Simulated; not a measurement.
System: ScAg.

Space group Pm-3m; the calculation finds a residual pressure of about 2 GPa at this fixed cell.

```
Sc Ag
1.0
     3.41200    0.00000    0.00000
     0.00000    3.41200    0.00000
     0.00000    0.00000    3.41200
Sc Ag
1 1
Direct
  0.50000 0.50000 0.50000
  0.00000 0.00000 0.00000
```

These are results of DFT PBE, scalar-relativistic, plane waves, PAW, not measurements.

Q: Which states lie at the band edges, or at the Fermi level if it is a metal?

A: The calculation finds no gap at the Fermi level.
The states at the Fermi level: Sc 3d (85 %) by Löwdin projection on a minimal orbital set; in space Sc about 50 % and Ag about 50 %. The two measures disagree here: the projection uses a minimal set of atomic orbitals, while the spatial cells share out diffuse density by volume.

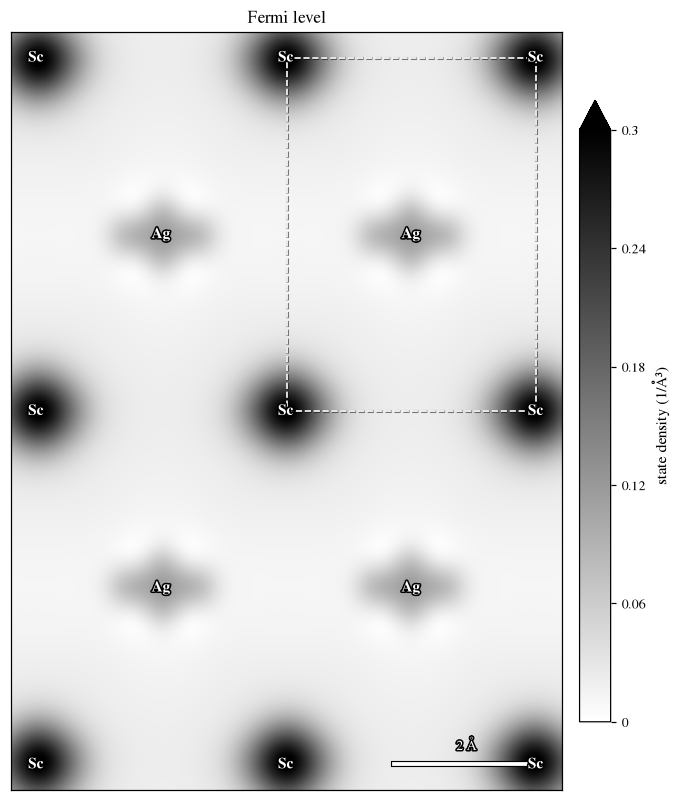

Computed densities of these states (window −0.25 to +0.25 eV about the Fermi level) on the (101) plane of the conventional cell.

In a PAW calculation such maps are meaningful between the atoms, not at the nuclei.

The run took 2.3 s on 1 thread of Arm Neoverse V1, on a shared host, peak memory 0.33 GiB.
